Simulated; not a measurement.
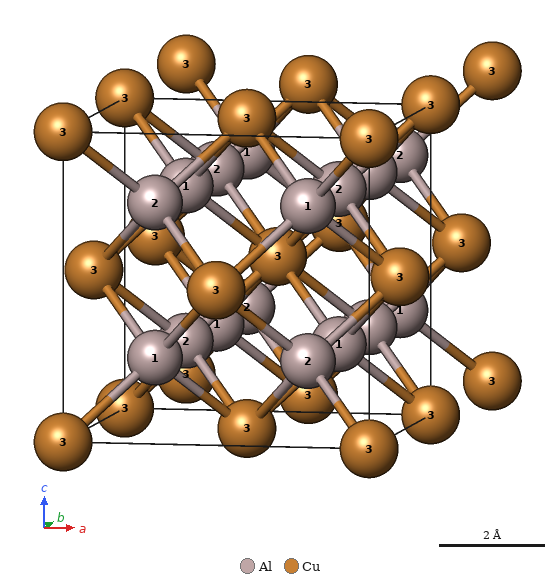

The starting point is a symmetric starting cell of Al2Cu (made from another compound by putting Cu in place of Au). The picture is a ball-and-stick view of the conventional cell (4 times the calculation's cell), repeated 1 × 2 × 1 with one cell outlined, seen slightly off an axis. Lengths and directions refer to the drawn axes.

Theory: DFT PBE, scalar-relativistic, plane waves, PAW. Settings: plane-wave cutoff 420 eV; k-point mesh 12 × 12 × 12; occupations gaussian; smearing width 0.1 eV; no spin polarisation.

The variant: All lengths are scaled by +1.1 % (volume +3.3 %), the atoms keeping their fractional coordinates. No relaxation follows. The starting cell wasn't computed here and needn't be at equilibrium, so pressure and forces aren't due to the change alone.

What is the effect?

Answer. The pressure is −8.9 GPa (not all of it need come from the change, since the unchanged cell can be under pressure at this level too). All forces vanish by symmetry. Near-neighbour distances before and after: Al–Cu 2.582 → 2.609 Å. The space group stays Fm-3m (No. 225).

Timing: the PBE single point behind this (3 atoms in its input) needed 1.6 s of wall time on one thread (processor not recorded). The program was a development build.
